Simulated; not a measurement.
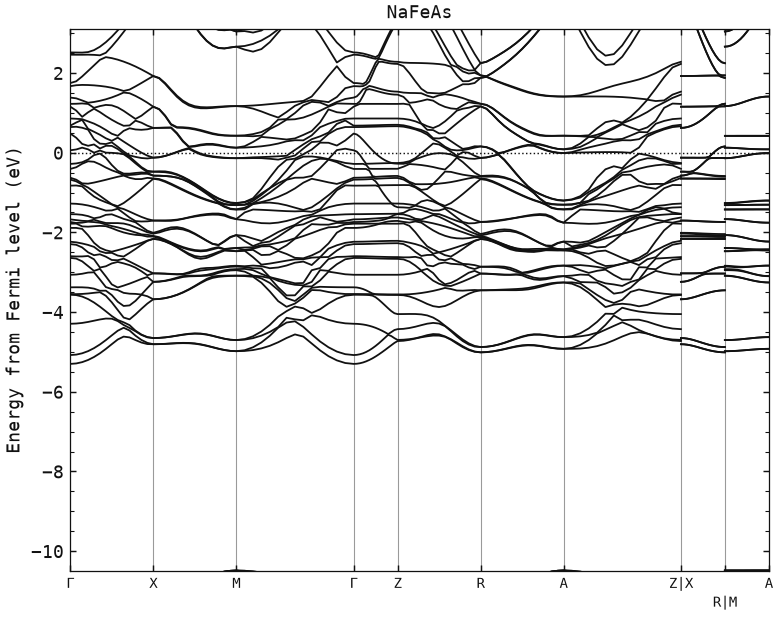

Band structure of NaFeAs, space group P4/nmm, 6 atoms in the cell (a = 3.877 Å, c = 7.322 Å (tetragonal axes)). Method: LDA, built-in PAW, non-collinear spin, ferromagnetic start, spin-orbit coupling, 5×5×3 k mesh, 420 eV cutoff, Fermi-Dirac smearing of 0.05 eV. Energies are counted from the Fermi level.

A metal: bands cross the Fermi level along this path. At M the nearest levels lie 0.14 eV below and 0.12 eV above the Fermi level.

The magnetic state is the one that this start led to; another may lie lower. The run is magnetic, so time reversal doesn't pair the spinor levels. The PAW data sets were made with another functional. The k mesh is thin for a metal, so its Fermi level is uncertain by some hundredths of an eV. The cell is at −10 GPa in this functional. The cell is a database's computed one. Bands are joined in order of energy, so crossings between the computed points show as kinks or gaps.

Run time: the LDA band structure with spin-orbit coupling behind this (6 atoms in its input) took 4 min of wall time on 2 threads of Intel Xeon 6975P-C (Granite Rapids), with a peak memory of 1.7 GiB. The host was shared, and the program was a development build.
